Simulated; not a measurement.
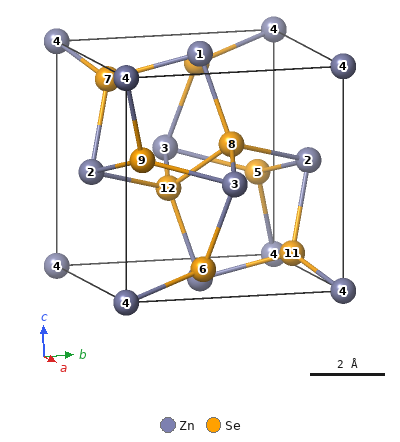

**Figure 1.** The structure as given in the input (ball-and-stick view of the cell of the calculation, seen slightly off an axis; atoms are numbered from 1 in the order of the input).

**Single-point calculation, with input and output: ZnSe$_{2}$**

- system: ZnSe$_{2}$ (12 atoms in the cell)
- method: DFT, PBEsol, plane waves, PAW, no spin polarisation

The structure derives from a Materials Project entry. Some settings of this run were made unusual or wrong on purpose. Figures and captions count atoms from 1; the log counts them from 0 in places.

Input file
```yaml
crystal:
  lattice:
    - [6.2390340668, 5.71659e-05, -2.41993e-05]
    - [5.71659e-05, 6.2388739896, 6.427e-06]
    - [-2.41993e-05, 6.427e-06, 6.238774902]
  atoms:
    - { symbol: Zn, position: [0.500009243, 0.5000161262, -1.25632e-05] }
    - { symbol: Zn, position: [0.4999504445, -2.97083e-05, 0.4999806978] }
    - { symbol: Zn, position: [3.77895e-05, 0.4999465971, 0.500052207] }
    - { symbol: Zn, position: [1.64131e-05, 6.33294e-05, -2.1261e-06] }
    - { symbol: Se, position: [0.1099415496, 0.8900129431, 0.390020778] }
    - { symbol: Se, position: [0.8900377772, 0.390048377, 0.109976345] }
    - { symbol: Se, position: [0.3900365109, 0.1099749666, 0.8900213087] }
    - { symbol: Se, position: [0.6099695219, 0.609961616, 0.6099669529] }
    - { symbol: Se, position: [0.8900122979, 0.1099482134, 0.6099618111] }
    - { symbol: Se, position: [0.1099709413, 0.6099828774, 0.8900467631] }
    - { symbol: Se, position: [0.6099765618, 0.8900461008, 0.1099577534] }
    - { symbol: Se, position: [0.3900409489, 0.3900285615, 0.390030073] }
basis:
  ecutwfc: 420
kpoints:
  mp_grid: { grid: [4, 4, 4] }
hamiltonian:
  xc: pbesol
scf:
  occupations: { method: gaussian, width: 0.05 }
  convergence: { dr2_threshold: 1.0e-20 }
  max_iter: 60
output:
  forces: true
  eigenvalues: true
  stress: true
```

Hardware: 2 threads of Intel Xeon (Granite Rapids), 32 GiB of memory available, shared host.

Launched with:
```bash
dft run input.yaml --threads 2 --pin off --max-ram 5120MiB --backend cpu --events-out ev --progress --plain --runs-dir out
```

The program's output
```
Engine: dft, x86_64-unknown-linux-gnu
Pseudopotentials: kind: paw
Pseudopotential: Zn, paw, valence charge 12, recommended cutoff 420 eV (normal), Zn.paw
Pseudopotential: Se, paw, valence charge 16, recommended cutoff 420 eV (normal), Se.paw
Functional definition: PBEsol
  exchange = pbesol_x
  correlation = pbesol_c
Crystal: 12 atoms, lattice volume = 242.841 Å³
Basis set: ecut = 420 eV, 4729 PW (Γ), exchange–correlation on 90×90×90 points (8 copies of the dense FFT grid, shifted against one another)
Bands: 106, of which v1, the nominal top of the filled ones, is band 88 counted from 1 (87 counted from 0)
Symmetry: 1 space group operations
Space group: P1 (ITA 1), of the structure as read, at distance tolerance 6.2e-5 Å
k-points: 36 of 64 (time reversal used)
Non-local potential: Zn, projectors of the file, l = 0: 2, l = 1: 2, l = 2: 3, l = 3: 1
Non-local potential: Se, projectors of the file, l = 0: 2, l = 1: 2, l = 2: 3, l = 3: 1
PAW form: soft (Blöchl's): semilocal exchange-correlation on the pseudo side does not see the compensation charge
PAW frozen core: Zn, regenerated for the run's functional, and the local potential with it (the file was generated under x = pbe(κ = 0.804, μ = 0.2195149727645171), c = pbe(β = 0.06672455060314922))
PAW frozen core: Se, regenerated for the run's functional, and the local potential with it (the file was generated under x = pbe(κ = 0.804, μ = 0.2195149727645171), c = pbe(β = 0.06672455060314922))
PAW one-centre angular grid: Zn, 590 points (default); XC on 64 Gauss nodes
PAW one-centre angular grid: Se, 590 points (default); XC on 64 Gauss nodes
Initial density: superposition of atomic densities (neutral atoms: chi_scale 0, normalization atom), corrected by the library's trained network
Initial wavefunctions: pseudopotential atomic-orbital guess
Functional: x = pbesol(κ = 0.804, μ = 0.12345679012345678), c = pbesol(β = 0.046)
SCF iter   1: F=—  HF=-56521.363342 eV  |F-HF|=—  |Δ(HF+E_count)|=         —  Δρ=3.28e-3  dr2=2.93e-2  ethr=1.77e-3  ⟨swp⟩=5.9  Hψ=14455  notcnv=0  defer=42
preconditioner: auto → Resta (q_TF=auto, 2.586 Å⁻¹)  ε∞=5.7  [insulator: Δε(μ)=0.705 eV  Ē_g=10.795 eV  σ=0.050 eV  W_gap=1.00  n_scr=80 (ndim 8)  ℏωp=23.3 eV  f_vac=0.004  D(μ)=0.00/eV (n_scr^D=0)  ε∞_Penn≈5.7]
SCF iter   2: F=—  HF=-56521.353260 eV  |F-HF|=—  |Δ(HF+E_count)|=   1.01e-2  Δρ=1.54e-3  dr2=8.55e-3  ethr=1.67e-5  ⟨swp⟩=2.2  Hψ=6340  notcnv=0  defer=167
SCF iter   3: F=—  HF=-56521.352171 eV  |F-HF|=—  |Δ(HF+E_count)|=   1.09e-3  Δρ=1.02e-3  dr2=2.23e-3  ethr=4.86e-6  ⟨swp⟩=2.0  Hψ=5086  notcnv=0  defer=43
automatic band count: iteration 3 solves 102 bands in place of 106: the levels show a gap, and the empty bands left out lie too high to hold charge; the band table lists the bands solved (type scf.n_extra_bands for more)
SCF iter   4: F=—  HF=-56521.351598 eV  |F-HF|=—  |Δ(HF+E_count)|=   5.73e-4  Δρ=3.36e-4  dr2=2.84e-4  ethr=1.27e-6  ⟨swp⟩=2.0  Hψ=4854  notcnv=0  defer=43
SCF iter   5: F=—  HF=-56521.351619 eV  |F-HF|=—  |Δ(HF+E_count)|=   2.13e-5  Δρ=1.12e-4  dr2=3.26e-5  ethr=1.61e-7  ⟨swp⟩=2.0  Hψ=5142  notcnv=0  defer=43
SCF iter   6: F=—  HF=-56521.351635 eV  |F-HF|=—  |Δ(HF+E_count)|=   1.65e-5  Δρ=1.98e-5  dr2=7.43e-7  ethr=1.85e-8  ⟨swp⟩=2.0  Hψ=5126  notcnv=0  defer=43
SCF iter   7: F=—  HF=-56521.351601 eV  |F-HF|=—  |Δ(HF+E_count)|=   3.44e-5  Δρ=4.28e-6  dr2=3.34e-8  ethr=4.22e-10  ⟨swp⟩=2.0  Hψ=6598  notcnv=0  defer=43
SCF iter   8: F=—  HF=-56521.351601 eV  |F-HF|=—  |Δ(HF+E_count)|=   1.88e-8  Δρ=1.92e-6  dr2=6.54e-9  ethr=1.90e-11  ⟨swp⟩=2.0  Hψ=6622  notcnv=0  defer=43
SCF iter   9: F=—  HF=-56521.351601 eV  |F-HF|=—  |Δ(HF+E_count)|=   3.79e-9  Δρ=1.96e-6  dr2=5.60e-9  ethr=3.72e-12  ⟨swp⟩=2.0  Hψ=6549  notcnv=0  defer=43
SCF iter  10: F=—  HF=-56521.351601 eV  |F-HF|=—  |Δ(HF+E_count)|=   3.60e-9  Δρ=2.04e-7  dr2=8.52e-11  ethr=3.18e-12  ⟨swp⟩=2.0  Hψ=4854  notcnv=0  defer=43
SCF iter  11: F=—  HF=-56521.351601 eV  |F-HF|=—  |Δ(HF+E_count)|=  2.18e-11  Δρ=1.11e-7  dr2=2.22e-11  ethr=4.84e-14 (applied; sched 1.00e-12)  ⟨swp⟩=2.0  Hψ=6583  notcnv=0  defer=258
SCF iter  12: F=—  HF=-56521.351601 eV  |F-HF|=—  |Δ(HF+E_count)|=  1.46e-11  Δρ=4.80e-8  dr2=4.99e-12  ethr=1.26e-14 (applied; sched 1.00e-12)  ⟨swp⟩=2.0  Hψ=6537  notcnv=0  defer=258
SCF iter  13: F=—  HF=-56521.351601 eV  |F-HF|=—  |Δ(HF+E_count)|=  1.46e-11  Δρ=1.80e-8  dr2=6.92e-13  ethr=2.84e-15 (applied; sched 1.00e-12)  ⟨swp⟩=2.0  Hψ=6425  notcnv=0  defer=258
SCF iter  14: F=—  HF=-56521.351601 eV  |F-HF|=—  |Δ(HF+E_count)|=  2.18e-11  Δρ=1.62e-8  dr2=3.18e-13  ethr=3.93e-16 (applied; sched 1.00e-12)  ⟨swp⟩=2.0  Hψ=6509  notcnv=0  defer=258
SCF iter  15: F=—  HF=-56521.351601 eV  |F-HF|=—  |Δ(HF+E_count)|=  7.28e-12  Δρ=2.96e-9  dr2=1.39e-14  ethr=1.81e-16 (applied; sched 1.00e-12)  ⟨swp⟩=2.0  Hψ=4854  notcnv=0  defer=258
SCF iter  16: F=—  HF=-56521.351601 eV  |F-HF|=—  |Δ(HF+E_count)|=  1.46e-11  Δρ=7.76e-10  dr2=1.37e-15  ethr=7.88e-18 (applied; sched 1.00e-12)  ⟨swp⟩=2.0  Hψ=6509  notcnv=0  defer=258
SCF iter  17: F=—  HF=-56521.351601 eV  |F-HF|=—  |Δ(HF+E_count)|=    0.00e0  Δρ=4.39e-10  dr2=4.05e-16  ethr=9.19e-19 (applied; sched 1.00e-12)  ⟨swp⟩=2.0  Hψ=6582  notcnv=0  defer=258
SCF iter  18: F=—  HF=-56521.351601 eV  |F-HF|=—  |Δ(HF+E_count)|=  1.46e-11  Δρ=1.17e-10  dr2=2.71e-17  ethr=9.19e-19 (applied; sched 1.00e-12)  ⟨swp⟩=2.8  Hψ=6548  notcnv=0  defer=258
SCF iter  19: F=—  HF=-56521.351601 eV  |F-HF|=—  |Δ(HF+E_count)|=  1.46e-11  Δρ=4.77e-11  dr2=3.96e-18  ethr=9.19e-19 (applied; sched 1.00e-12)  ⟨swp⟩=1.0  Hψ=3414  notcnv=0  defer=258
SCF iter  20: F=—  HF=-56521.351601 eV  |F-HF|=—  |Δ(HF+E_count)|=    0.00e0  Δρ=1.02e-11  dr2=2.13e-19  ethr=9.19e-19 (applied; sched 1.00e-12)  ⟨swp⟩=1.0  Hψ=3414  notcnv=0  defer=258
SCF iter  21: F=—  HF=-56521.351601 eV  |F-HF|=—  |Δ(HF+E_count)|=    0.00e0  Δρ=4.91e-12  dr2=5.16e-20  ethr=9.19e-19 (applied; sched 1.00e-12)  ⟨swp⟩=1.0  Hψ=3414  notcnv=0  defer=258
SCF iter  22: F=-56521.351601 eV  HF=-56521.351601 eV  |F-HF|=7.28e-12  |Δ(HF+E_count)|=    0.00e0  Δρ=1.67e-12  dr2=6.36e-21  ethr=1.00e-12  ⟨swp⟩=5.4  Hψ=9878  notcnv=0
SCF 1 converged in 22 iterations: F = -56521.351601 eV  dr2 = 6.36e-21
  greatest PAW one-centre occupation: 1.000 electrons in one spin orbital (limit 2), on the Se atom at site 10 (counted from 0), in its partial waves of l = 2
```

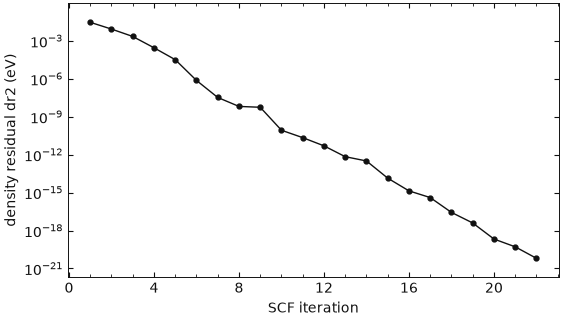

**Figure 2.** Convergence of the self-consistent field: density residual dr2 against the SCF iteration. The residual falls at every step.

```
SCF converged after 22 iterations
Free energy (F): -56521.351601 eV
Harris-Foulkes:  -56521.351601 eV  (|F-HF|=7.28e-12)
Internal energy: -56521.351601 eV  (E = F + TS)
E sigma→0 (E₀):  -56521.351601 eV
Fermi energy:    10.157384 eV
--- Per-component energies (eV) ---
  E_band       = -2770.678709
  E_kinetic    = 1473.153127
  E_local      = -24740.013533  (includes V_loc(G=0)·N_el)
  E_nonlocal   = -2268.311781
  E_hartree    = 11808.899336
  E_xc         = -1368.276473
  E_vxc        = -993.660464  (∫ρ·V_xc dr)
  E_paw        = -22116.154872  (= ΣΔE_a)
  E_vpaw       = 140.361698  (= ΣTr[D̂ρ^β])
  E_aug_tail   = -0.006428  (compensation charges beyond the density's cutoff)
  E_ewald      = -19321.898000
  E_core_change = 11.257023  (= ΣΔE_core)
  E_smearing   = -0.000000  (= −TS)
  E_closure    = 0.000000  (closes the sum)
  Σ components = -56521.351601   (vs F -56521.351601, Δ=0.00e0)
--- Forces (eV/Å), atoms counted from 1 ---
  atom   1  Zn    -0.00012528    -0.00003769     0.00005853
  atom   2  Zn     0.00018635     0.00009347     0.00003129
  atom   3  Zn    -0.00027577     0.00030254    -0.00028514
  atom   4  Zn    -0.00012559    -0.00043469    -0.00001972
  atom   5  Se     0.00004198     0.00024893     0.00041641
  atom   6  Se     0.00016303     0.00020396    -0.00001456
  atom   7  Se     0.00017058    -0.00007870     0.00022635
  atom   8  Se    -0.00001586    -0.00018479    -0.00025316
  atom   9  Se     0.00025989    -0.00007184    -0.00020597
  atom  10  Se    -0.00022607    -0.00017412     0.00008033
  atom  11  Se    -0.00021013    -0.00003972    -0.00003805
  atom  12  Se     0.00015685     0.00017264     0.00000369
  max |Σ_I F_I| component: 7.48e-11 eV/Å
--- Stress (GPa, compression-positive) ---
       -0.000576      -0.000930       0.000342
       -0.000930       0.000595      -0.000340
        0.000342      -0.000340       0.001299
  P = ⅓ Tr σ = 0.0004 GPa (0.004 kbar)
--- Band table (eV; the first three rows and the last of 36) ---
  k-point 0: bands = ["-38.5890", "-38.5890", "-38.5889", "-38.5885", "-38.5102", "-38.5096", "-38.5096", "-38.5095", "-38.4977", "-38.4977", "-38.4977", "-38.4973", "-38.4973", "-38.4970", "-38.4970", "-38.4970", "-38.4736", "-38.4736", "-38.4736", "-38.4736", "-38.4735", "-38.4734", "-38.4734", "-38.4733", "-38.3119", "-38.3119", "-38.3118", "-38.3116", "-38.3116", "-38.3115", "-38.3112", "-38.3112", "-38.3095", "-38.3095", "-38.3095", "-38.3092", "-38.3092", "-38.3090", "-38.3090", "-38.3090", "-5.8622", "-4.6843", "-4.6842", "-4.6842", "-2.5116", "-2.5115", "-2.5115", "-1.8829", "2.4570", "2.4570", "2.4570", "2.5930", "2.5930", "2.5931", "2.6018", "2.6018", "2.8239", "2.8239", "2.8239", "2.8750", "2.8750", "2.8853", "2.8853", "2.8853", "2.8926", "2.9397", "2.9397", "2.9397", "4.3259", "4.3260", "4.3261", "4.4886", "4.4886", "4.4887", "4.7972", "5.2320", "5.2322", "5.4120", "5.4120", "5.4121", "6.8993", "6.8994", "6.8995", "8.9950", "8.9950", "8.9951", "9.7995", "9.7997", "10.6344", "11.2847", "11.9452", "11.9452", "11.9453", "14.4038", "14.4043", "14.4047", "14.4140", "14.4141", "14.4144", "15.7254", "16.2328", "16.2334"]
  k-point 1: bands = ["-38.5890", "-38.5889", "-38.5889", "-38.5886", "-38.5101", "-38.5097", "-38.5096", "-38.5096", "-38.4977", "-38.4977", "-38.4977", "-38.4974", "-38.4973", "-38.4971", "-38.4971", "-38.4971", "-38.4736", "-38.4736", "-38.4736", "-38.4735", "-38.4735", "-38.4734", "-38.4734", "-38.4734", "-38.3118", "-38.3118", "-38.3118", "-38.3116", "-38.3116", "-38.3115", "-38.3113", "-38.3112", "-38.3095", "-38.3095", "-38.3094", "-38.3093", "-38.3092", "-38.3091", "-38.3090", "-38.3090", "-5.7222", "-4.9012", "-4.6649", "-4.6639", "-2.4923", "-2.4862", "-2.4611", "-2.0247", "2.4855", "2.5031", "2.5352", "2.5984", "2.6143", "2.6155", "2.6341", "2.6388", "2.7999", "2.8062", "2.8119", "2.8478", "2.8572", "2.8600", "2.8641", "2.8647", "2.8839", "2.8867", "2.9195", "2.9213", "3.6398", "3.8645", "3.9739", "4.1996", "4.7047", "4.9954", "5.0307", "5.0988", "5.6314", "5.8385", "6.1147", "6.4548", "6.4581", "7.0827", "7.2288", "8.6481", "8.7099", "8.9494", "9.3108", "9.7616", "10.7563", "10.9558", "11.5079", "11.6446", "12.4311", "13.2718", "13.6246", "14.1283", "14.6438", "14.6932", "14.9024", "15.2527", "15.6108", "16.0145"]
  k-point 2: bands = ["-38.5890", "-38.5889", "-38.5888", "-38.5887", "-38.5099", "-38.5099", "-38.5096", "-38.5096", "-38.4976", "-38.4976", "-38.4975", "-38.4975", "-38.4972", "-38.4972", "-38.4972", "-38.4972", "-38.4736", "-38.4736", "-38.4735", "-38.4735", "-38.4735", "-38.4734", "-38.4734", "-38.4734", "-38.3118", "-38.3118", "-38.3116", "-38.3116", "-38.3115", "-38.3115", "-38.3114", "-38.3114", "-38.3094", "-38.3094", "-38.3094", "-38.3094", "-38.3091", "-38.3091", "-38.3091", "-38.3091", "-5.3479", "-5.3479", "-4.6440", "-4.6440", "-2.4681", "-2.4681", "-2.2880", "-2.2879", "2.5145", "2.5145", "2.5768", "2.5768", "2.6617", "2.6617", "2.6817", "2.6817", "2.7899", "2.7900", "2.7928", "2.7928", "2.8094", "2.8094", "2.8342", "2.8342", "2.8848", "2.8848", "2.9003", "2.9003", "3.5104", "3.5105", "3.8994", "3.8996", "4.7492", "4.7492", "5.5965", "5.5965", "6.1446", "6.1447", "6.3497", "6.3499", "7.3609", "7.3609", "7.6922", "7.6923", "8.2856", "8.2856", "9.6308", "9.6309", "11.0083", "11.0084", "11.0168", "11.0169", "12.9311", "12.9314", "13.0769", "13.0771", "14.3105", "14.3105", "15.3794", "15.3795", "15.8719", "15.8723"]
  k-point 35: bands = ["-38.5889", "-38.5889", "-38.5888", "-38.5888", "-38.5098", "-38.5098", "-38.5097", "-38.5097", "-38.4977", "-38.4977", "-38.4977", "-38.4977", "-38.4970", "-38.4970", "-38.4970", "-38.4970", "-38.4736", "-38.4736", "-38.4735", "-38.4735", "-38.4734", "-38.4734", "-38.4734", "-38.4734", "-38.3117", "-38.3117", "-38.3116", "-38.3116", "-38.3115", "-38.3115", "-38.3114", "-38.3114", "-38.3095", "-38.3095", "-38.3095", "-38.3095", "-38.3091", "-38.3091", "-38.3090", "-38.3090", "-4.9141", "-4.9141", "-4.9141", "-4.9140", "-2.6438", "-2.6437", "-2.6437", "-2.6436", "2.4254", "2.4254", "2.4254", "2.4254", "2.5388", "2.5388", "2.5388", "2.5388", "2.8405", "2.8405", "2.8405", "2.8405", "2.8705", "2.8705", "2.8705", "2.8705", "2.9147", "2.9147", "2.9147", "2.9147", "4.5876", "4.5876", "4.5877", "4.5877", "4.8391", "4.8391", "4.8392", "4.8392", "7.2682", "7.2682", "7.2683", "7.2683", "7.4291", "7.4292", "7.4292", "7.4292", "7.8580", "7.8581", "7.8581", "7.8581", "10.9725", "10.9726", "10.9727", "10.9727", "12.5660", "12.5661", "12.5661", "12.5663", "14.2389", "14.2390", "14.2391", "14.2392", "16.2593", "16.2594"]
```

What the run reported

- outcome: converged
- space group (tolerance 0.01 Å): Pa-3 (205)
- electrons treated: 176
- free energy: −56521.3516 eV
- Fermi energy: 10.157 eV
- gap on the k-point mesh: 0.72 eV
- pressure: 0.00 GPa
- largest force (length of the vector): under 0.001 eV/Å
- wall time: 41 s (CPU time 81 s)
- peak memory: 1 GiB

A setting was made wrong on purpose: an extremely tight threshold (`scf.convergence.dr2_threshold`). The threshold was met all the same, at the cost of more iterations.
